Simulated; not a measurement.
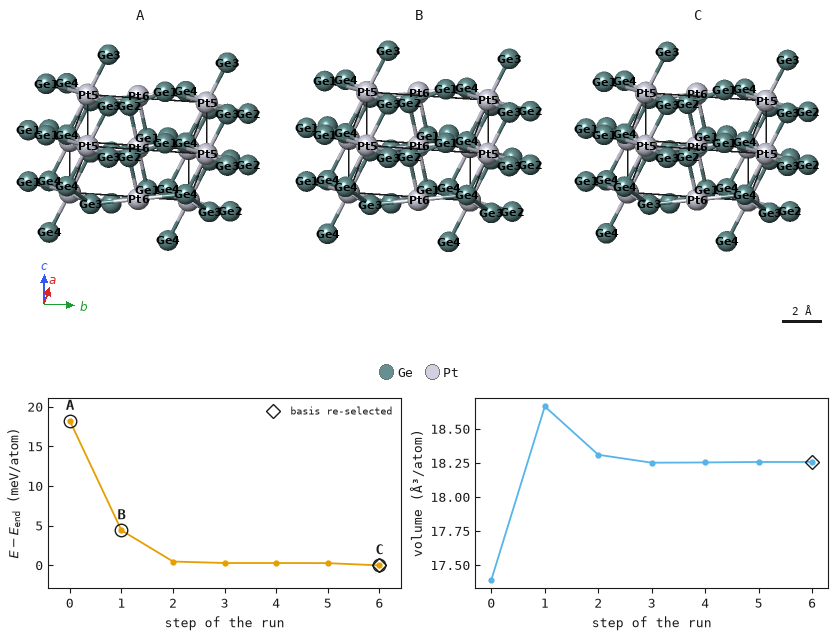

Frames of a relaxation of a crystal of Ge₂Pt (set up in Pnnm), marked on the history of the run. Style: ball-and-stick. Shown: the cell of the calculation, from a free direction.

Case: relaxed functional: PBE.

Computed with an electronic-structure code, DFT PBE, scalar-relativistic, plane waves, PAW.

The input:
```yaml
crystal:
  lattice:
    - [5.779, 0.0, 0.0]
    - [0.0, 6.197, 0.0]
    - [0.0, 0.0, 2.914]
  atoms:
    - { symbol: Ge, position: [0.17, 0.625, 0.0] }
    - { symbol: Ge, position: [0.83, 0.375, 0.0] }
    - { symbol: Ge, position: [0.33, 0.125, 0.5] }
    - { symbol: Ge, position: [0.67, 0.875, 0.5] }
    - { symbol: Pt, position: [0.0, 0.0, 0.0] }
    - { symbol: Pt, position: [0.5, 0.5, 0.5] }
basis:
  ecutwfc: 420
kpoints:
  mp_grid: { grid: [6, 6, 12] }
hamiltonian:
  xc: pbe
scf:
  occupations: { method: gaussian, width: 0.1 }
output:
  forces: true
  stress: true
  eigenvalues: true
relax:
  adjacent_minimum: "off"
  f_tol: 0.01
  max_steps: 60
  cell: { stress_tol: 0.05 }
```

Launched with:
```bash
dft run input.yaml --threads 1 --pin off --max-ram 2560MiB --backend cpu --events-out ev --progress --plain --runs-dir out
```

Question: What happens along the run?

Answer: Over 5 accepted moves (6 points after the start) the energy falls by 18.2 meV per atom. The largest force component goes from 0.31 to 0.00091 eV/Å. The pressure goes from 6.47 to 0.00 GPa. At 1 point the geometry stayed and the basis and grid were re-selected for the new cell (energy shift of 0.3 meV per atom at most each time). The largest moves relative to the cell, 0.017 Å, are those of Ge1, Ge2, Ge3 and Ge4. Ge1 goes along [−1 3 0]. Pt stays in place. The volume changes by +5.0 %, with a 5.779 → 5.825 Å (+0.8 %), b 6.197 → 6.273 Å (+1.2 %), c 2.914 → 2.998 Å (+2.9 %). Near-neighbour distances that change, for instance: Ge1–Pt6 2.522 → 2.569 Å, Ge1–Ge2 2.502 → 2.541 Å, Ge1–Pt5 2.523 → 2.535 Å. The space group stays Pnnm (No. 58). Cost: 2.2 min on 1 thread of Intel(R) Xeon(R) 6975P-C (Granite Rapids), on a shared host, peak memory 0.79 GiB. From step 0 to 1: volume +7.3 %, energy −13.8 meV per atom. From step 1 to 6: volume −2.2 %, energy −4.4 meV per atom.

```tsv
step	E − E(0), meV/atom	largest force component, eV/Å	pressure, GPa	volume, Å³/atom	note
0	0.00	0.3124	6.47	17.393	
1	-13.81	0.1759	-2.49	18.666	
2	-17.75	0.0586	-0.31	18.311	
3	-17.94	0.0219	0.06	18.253	
4	-17.94	0.0025	0.01	18.254	
5	-17.95	0.0010	0.00	18.258	
6	-18.23	0.0009	0.00	18.258	same geometry, new basis
```
